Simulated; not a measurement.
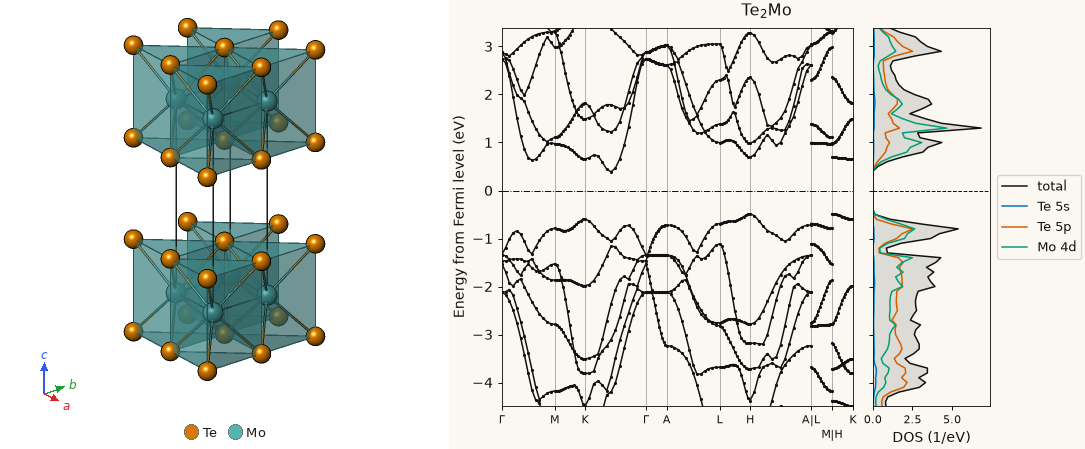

Band structure and density of states of Te$_{2}$Mo, space group P-6m2 (No. 187), 3 atoms in the cell, beside the structure. Method: DFT PBE+D3(BJ), scalar-relativistic, plane waves, PAW, no spin polarisation, 9×9×4 k mesh, 420 eV cutoff, Gaussian smearing of 0.02 eV. Energies are counted from the Fermi level. The partial curves are projected on Löwdin-orthogonalised atomic shells.

The material is gapped. The gap along this path is 0.87 eV and indirect, from the valence-band top at H to the conduction-band bottom between K and Γ; the smallest direct gap is 1.18 eV, at H. The top valence level at H is a single band, not degenerate (spin aside). The top valence band spans 0.9 eV and the lowest conduction band 2.4 eV. The direct gaps are 1.69 eV at L, 1.25 eV at K and 3.34 eV at A.

Spin-orbit coupling is left out, which matters for Te.

Time and hardware: the PBE+D3(BJ) single point behind this (3 atoms in its input) took 57 s on one thread of Arm Neoverse V2. The host was shared, so the time is rough. The program was a development build.
